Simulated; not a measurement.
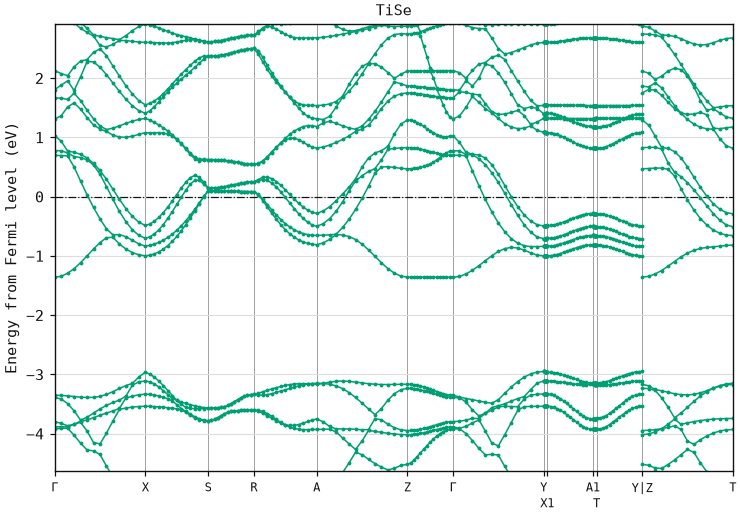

Describe the figure.

Band structure of TiSe, space group Cmme (No. 67), 4 atoms in the primitive cell (a = 4.18 Å, b = 4.18 Å, c = 5.98 Å, α = 90.00°, β = 90.00°, γ = 92.29°). Computed with an electronic-structure code: PBEsol, built-in PAW, no spin polarisation, no spin-orbit coupling, 6×6×4 k mesh, 420 eV cutoff, Fermi-Dirac smearing of 0.05 eV. Energies are counted from the Fermi level.

A metal: bands cross the Fermi level along this path. At X the nearest levels lie 0.49 eV below and 1.08 eV above the Fermi level.

Spin-orbit coupling is left out, which matters for Se. The PAW data sets were made with another functional. The k mesh is thin for a metal, so its Fermi level is uncertain. The cell is under a strain of −4 % (shear). The cell comes from a database of computed structures, and whether it is the stable form of this composition wasn't checked. In reduced coordinates of the cell that was run, X is (0.481, 0.481, 0), S is (0, 0.5, 0), R is (0, 0.5, 0.5), A is (0.481, 0.481, 0.5), Z is (0, 0, 0.5), Y is (−0.5, 0.5, 0), X1 is (−0.481, 0.519, 0), A1 is (−0.481, 0.519, 0.5) and T is (−0.5, 0.5, 0.5).

Run time: the PBEsol band structure behind this (4 atoms in its input) took 16 s on 2 threads of Arm Neoverse V2, with a peak memory of 0.56 GiB. The command was `dft run input.yaml --threads 2 --pin off --max-ram 5632MiB --backend cpu --events-out ev --progress --plain --runs-dir out`. The host was shared, and the program was a development build.
